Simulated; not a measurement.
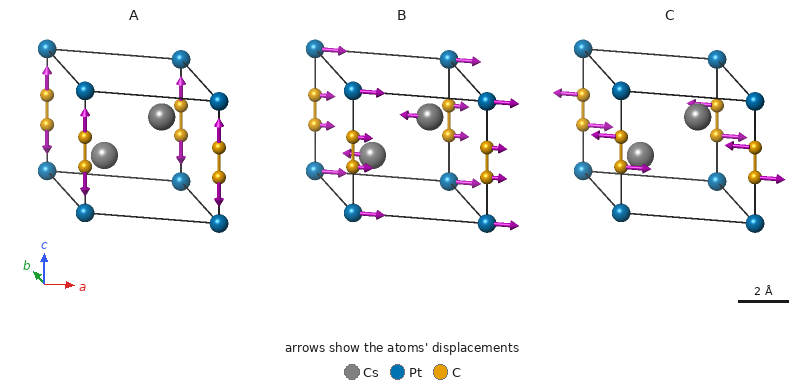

Modes of solid Cs2PtC2, space group P-3m1 (No. 164), at the zone centre (one member of each degenerate set). The purple arrows are the displacements of the atoms (eigenvector over the root of the mass), of arbitrary overall length and sign. Style: ball-and-stick. Shown: the cell of the calculation, slightly off an axis. Only the shorter bonds are drawn.

Theory: DFT PBEsol, scalar-relativistic, plane waves, PAW.

Frequencies are those without the non-analytic (LO–TO) term.

> Which are infrared-active and which Raman-active?

A is A₁g, Raman-active by symmetry (1820 cm⁻¹). B is E_u, infrared-active by symmetry (77 cm⁻¹). C is E_g, Raman-active by symmetry (397 cm⁻¹). The crystal has a centre of inversion, so no mode is both.

The PBEsol phonon run behind this needed 11 min of wall time on 2 threads of Intel Xeon at 2.5 GHz (Skylake/Cascade Lake), with a peak memory of 2.1 GiB. The host was shared, so the time is rough. The program was a development build.
